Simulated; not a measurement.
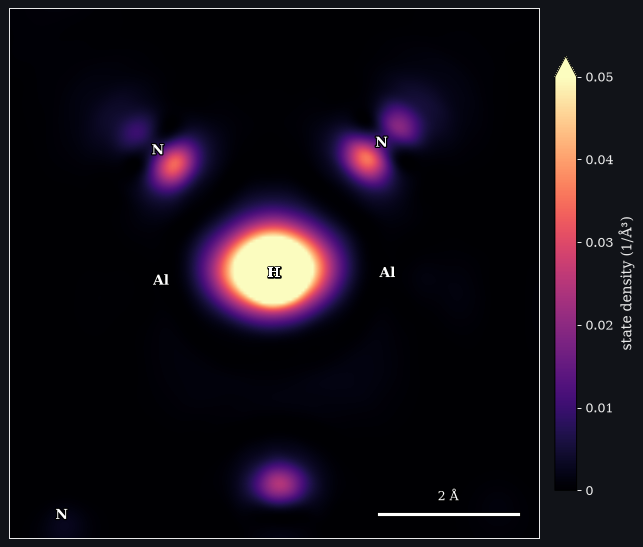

*H on a nitrogen site in AlGaN2 (64-site supercell, relaxed). Density of the Kohn–Sham states between −1.17 and −0.98 eV from the Fermi level (set midway between the highest filled and lowest empty level), scaled to one electron: a map on a plane through the defect site (centre) and two of its neighbours; periodic copies of the defect may show near the edges.*

Host space group P-4m2; k mesh 2×2×2, Gaussian smearing of 0.05 eV; spin-polarised. The H atom has relaxed 1.3 Å away from where it was put; distances are from its end position. The host cell comes from a database of computed structures, not from a measurement. Periodic copies of the defect are only 8.9 Å apart, so its states may overlap. The defect started at one place with small seeded moments; other sites and spin states weren't tried.

Level of theory: DFT PBE, scalar-relativistic, plane waves, PAW.

In a PAW calculation such maps are meaningful between the atoms, not at the nuclei.

Question: Describe this state.

Answer: The summed density of these states is localised: about 80 % of it stands above the even share that like atoms far from the site hold, and about 15 % lies on the three atoms within 2.0 Å of the site, out of 64. The largest shares are on two Ga atoms 2.8 Å from the site (35 % together), the H atom at the site (15 %) and four N atoms 4.3 Å from the site (25 % together). Shares are sums over atomic cells sized by the Bader volumes. Projected on a minimal set of atomic orbitals, a measure other than the cells, its character is N 2p (40 %), Ga 4p (30 %) and H 1s (10 %). The window holds 2 spin-orbitals, filled. The perfect supercell's gap on this k mesh is 2.8 eV (semilocal functionals narrow gaps, and a coarse mesh can miss the band edges).

Cost: 4 timed runs behind this (inputs of 64 atoms) took 6.3 s to 6 min of wall time each, on 8 threads of Arm Neoverse V2. Launch command: `dft run input.yaml --threads 8 --pin off --max-ram 16384MiB --backend cpu --events-out ev --progress --plain --runs-dir out`. The machines were shared, so the times are rough. The program was a development build.
